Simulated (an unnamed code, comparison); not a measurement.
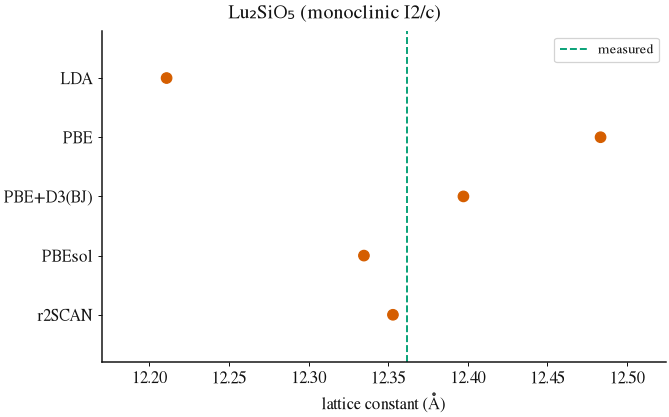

How it was computed, with the unnamed code: density functional and related methods for the ideal system with static nuclei, beside a published experiment.

Figure. Length of the lattice vector a+c of the standard cell (an axis in other monoclinic settings) by several levels of theory beside the measured value for Lu₂SiO₅ (monoclinic I2/c), space group C2/c (No. 15).

The measurement: X-ray diffraction; earlier experiment quoted.

Settings: LDA: 420 eV, k mesh 4×4×4, own relaxed cell; PBE: 420 eV, k mesh 4×4×4, own relaxed cell; PBE+D3(BJ): 420 eV, k mesh 4×4×4, own relaxed cell; PBEsol: 420 eV, k mesh 4×4×4, own relaxed cell; r2SCAN: 500 eV, k mesh 4×4×4, own relaxed cell.

The measured value is 12.362 Å. Nearest: r2SCAN. From nearest to farthest: r2SCAN 12.35 (−0.1 %); PBEsol 12.33 (−0.2 %); PBE+D3(BJ) 12.40 (+0.3 %); PBE 12.48 (+1.0 %); LDA 12.21 (−1.2 %) (values in Å). The measurement lies within the span of the levels: LDA falls short and PBE overshoots, the usual pattern of over- and underbinding.

Keep in mind: measured value quoted from an earlier experiment; about the measurement: Literature experimental value quoted for comparison; a second experiment gives 12.363; about the measurement and the calculation: same length: the I2/c a axis is the vector a+c of the standard C2/c cell.

Notes kept with the whole set of runs made for this paper; some concern runs or levels that aren't shown here:
- Cells, moduli and phonons were computed without spin-orbit coupling.

Wall times with 32 atoms in the input, where recorded: PBE single point, 8.8 s; PBE+D3(BJ) cell relaxation, 2.5 min; r2SCAN cell relaxation, 3.2 min; LDA cell relaxation, 3.3 min; PBEsol cell relaxation, 3.4 min; PBE cell relaxation, 3.5 min. They ran on 8 threads of Intel Xeon 6975P-C (Granite Rapids). Each time covers all that its run computed. The hosts were shared, and the unnamed code was a development build.
